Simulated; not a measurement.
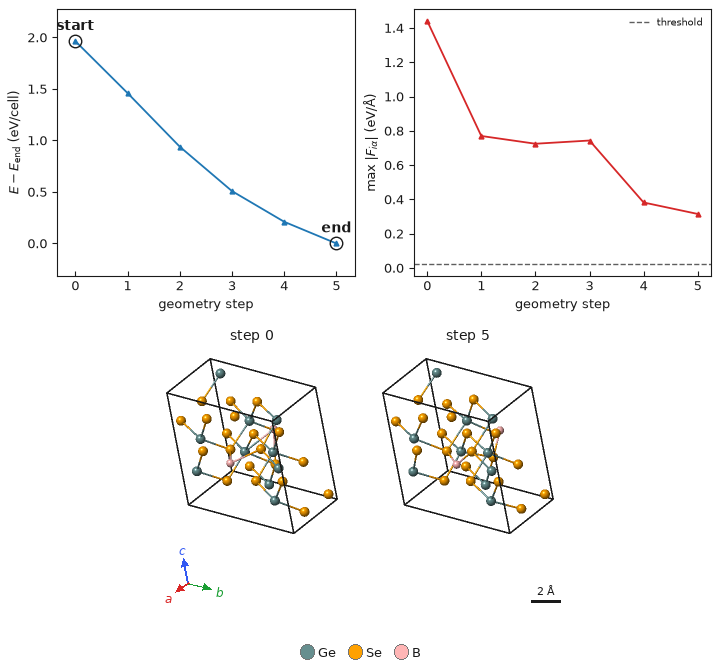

First and last geometry of a relaxation of a defect cell of composition Ge10BSe20, with the history of the run. A ball-and-stick model of the cell of the calculation, reduced to other axes (origin shifted), seen slightly off an axis. Lengths and directions refer to the drawn axes.

Case: B interstitial, charge +0, atoms relaxed at the host's cell.

Level of theory: DFT PBE, scalar-relativistic, plane waves, PAW.

Input
```yaml
crystal:
  lattice:
    - [0.0, 0.0, 9.7028459369]
    - [-3.0212119838, 9.0636359514, 4.8514229684]
    - [-9.0636359514, -3.0212119838, 4.8514229684]
  atoms:
    - { symbol: Ge, position: [0.15, 0.3, 0.9] }
    - { symbol: Ge, position: [0.75, 0.5, 0.5] }
    - { symbol: Ge, position: [0.3582861192, 0.6929173733, 0.0889088878], spin: 0.167 }
    - { symbol: Ge, position: [0.95, 0.9, 0.7] }
    - { symbol: Ge, position: [0.55, 0.1, 0.3] }
    - { symbol: Ge, position: [1.0, 0.0, 1.0] }
    - { symbol: Ge, position: [0.6, 0.2, 0.6] }
    - { symbol: Ge, position: [0.2, 0.4, 0.2] }
    - { symbol: Ge, position: [0.8, 0.6, 0.8] }
    - { symbol: Ge, position: [0.4, 0.8, 0.4] }
    - { symbol: Se, position: [0.4208614037, 0.1170709746, 0.8006843266], spin: 0.167 }
    - { symbol: Se, position: [0.0219949845, 0.3090150466, 0.3969949845] }
    - { symbol: Se, position: [0.6219949845, 0.5090150466, 0.9969949845] }
    - { symbol: Se, position: [0.2219949845, 0.7090150466, 0.5969949845] }
    - { symbol: Se, position: [0.8219949845, 0.9090150466, 0.1969949845] }
    - { symbol: Se, position: [0.7719584708, 0.7947882675, 0.89577055], spin: 0.167 }
    - { symbol: Se, position: [0.3810100311, 0.9969949845, 0.4909849534] }
    - { symbol: Se, position: [0.9810100311, 0.1969949845, 0.0909849534] }
    - { symbol: Se, position: [0.5810100311, 0.3969949845, 0.6909849534] }
    - { symbol: Se, position: [0.1810100311, 0.5969949845, 0.2909849534] }
    - { symbol: Se, position: [0.0689899689, 0.4030050155, 0.7090150466] }
    - { symbol: Se, position: [0.6689899689, 0.6030050155, 0.3090150466] }
    - { symbol: Se, position: [0.2666485637, 0.8055937881, 0.9088920005], spin: 0.167 }
    - { symbol: Se, position: [0.8689899689, 0.0030050155, 0.5090150466] }
    - { symbol: Se, position: [0.4689899689, 0.2030050155, 0.1090150466] }
    - { symbol: Se, position: [0.9280050155, 0.0909849534, 0.8030050155] }
    - { symbol: Se, position: [0.5280050155, 0.2909849534, 0.4030050155] }
    - { symbol: Se, position: [0.1280050155, 0.4909849534, 0.0030050155] }
    - { symbol: Se, position: [0.7280050155, 0.6909849534, 0.6030050155] }
    - { symbol: Se, position: [0.3306432317, 0.8908817728, 0.2029789425], spin: 0.167 }
    - { symbol: B, position: [0.4789380101, 0.8743512392, 0.932177502], spin: 0.167 }
  host:
    lattice:
      - [-3.0212119838, 3.0212119838, 4.8514229684]
      - [3.0212119838, -3.0212119838, 4.8514229684]
      - [3.0212119838, 3.0212119838, -4.8514229684]
    atoms:
      - { symbol: Ge, position: [0.75, 0.25, 0.5] }
      - { symbol: Ge, position: [0.0, 0.0, 0.0] }
      - { symbol: Se, position: [0.6400250776, 0.625, 0.5150250776] }
      - { symbol: Se, position: [0.375, 0.8900250776, 0.0150250776] }
      - { symbol: Se, position: [0.875, 0.3599749224, 0.9849749224] }
      - { symbol: Se, position: [0.1099749224, 0.125, 0.4849749224] }
basis:
  ecutwfc: 420
  xc_grid: 2
kpoints:
  mp_grid: { grid: [2, 2, 2], shift: [0.0, 0.0, 0.0] }
hamiltonian:
  xc: pbe
scf:
  occupations: { method: gaussian, width: 0.01 }
output:
  forces: true
  stress: false
  eigenvalues: true
  populations: true
  charged_corrections:
    defect_position: [0.47142857, 0.87142857, 0.93571429]
    epsilon: [[10.0545, 0.0, 0.0], [0.0, 10.0545, 0.0], [0.0, 0.0, 11.2874]]
  write_density: true
  write_potential: true
  elf: true
  volumetric_format: npy
magnetization:
  spin_polarized: true
relax:
  adjacent_minimum: "off"
  f_tol: 0.025
  max_steps: 45
```

Run as
```bash
dft run input.yaml --threads 4 --pin off --max-ram 10240MiB --backend cpu --events-out ev --progress --plain --runs-dir out
```

### Read the history and describe the run.

The run was cut off at its time limit before it had confirmed the relaxation, so the last structure need not be the relaxed one. B31 moves most: 0.91 Å along [−3 2 −1]. By element the largest moves are B 0.91 Å, Se 0.55 Å, Ge 0.30 Å. The cell stays as it was. Among the contacts that change: Se23–B31 2.601 → 3.749 Å, Se11–B31 2.637 → 1.951 Å, Ge3–B31 2.629 → 3.283 Å, Se30–B31 2.592 → 1.977 Å. Among the angles between lasting bonds that change: Ge9–Se16–B31 81.4° → 107.0°, Ge1–Se11–Ge7 109.9° → 99.5°, Se11–Ge7–Se27 120.3° → 130.5°. The energy falls by 1.965 eV per cell of the calculation in 5 geometry steps. The largest force component goes from 1.4 to 0.32 eV/Å. Cost: 33 min on 4 threads of Arm Neoverse V1, on a shared host, peak memory 5.9 GiB.
